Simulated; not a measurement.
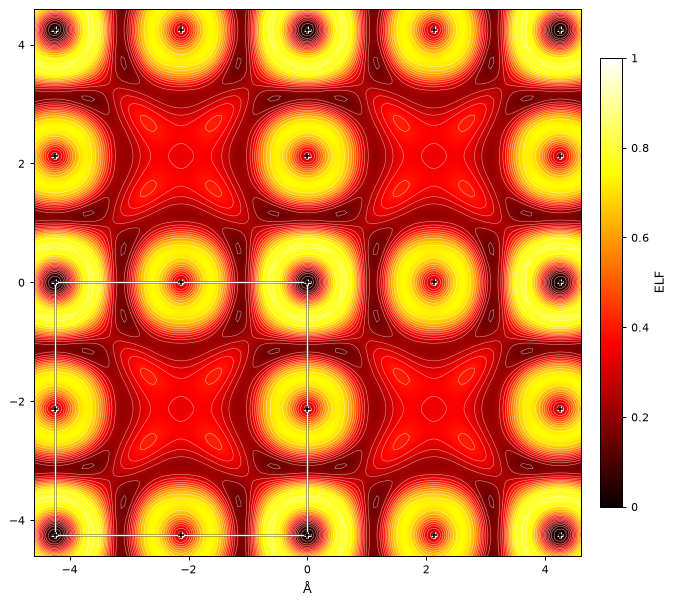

The electron localisation function on a plane through atoms (crosses mark nuclei in the plane).

These are results of DFT PBE, scalar-relativistic, plane waves, PAW, not measurements.

Candidates:
A. SiO2, a = 5.03 Å, b = 5.03 Å, c = 7.38 Å, α = 90.00°, β = 90.00°, γ = 90.00°. Space group I-42d.
B. Mo2N, a = 4.25 Å, b = 4.25 Å, c = 8.03 Å, α = 90.00°, β = 90.00°, γ = 90.00°. Space group I4₁/amd; computed without spin polarisation.

### Which candidate gave the map?

Candidate B: Mo2N on the (001) plane of the conventional cell, which holds Mo and N.

Time and hardware: of two timed runs behind this (inputs of 6 atoms), the shorter took 17 s of wall time and the longer 87 s, on one thread of Arm Neoverse V1 or Arm Neoverse V2. The hosts were shared, and the program was a development build.
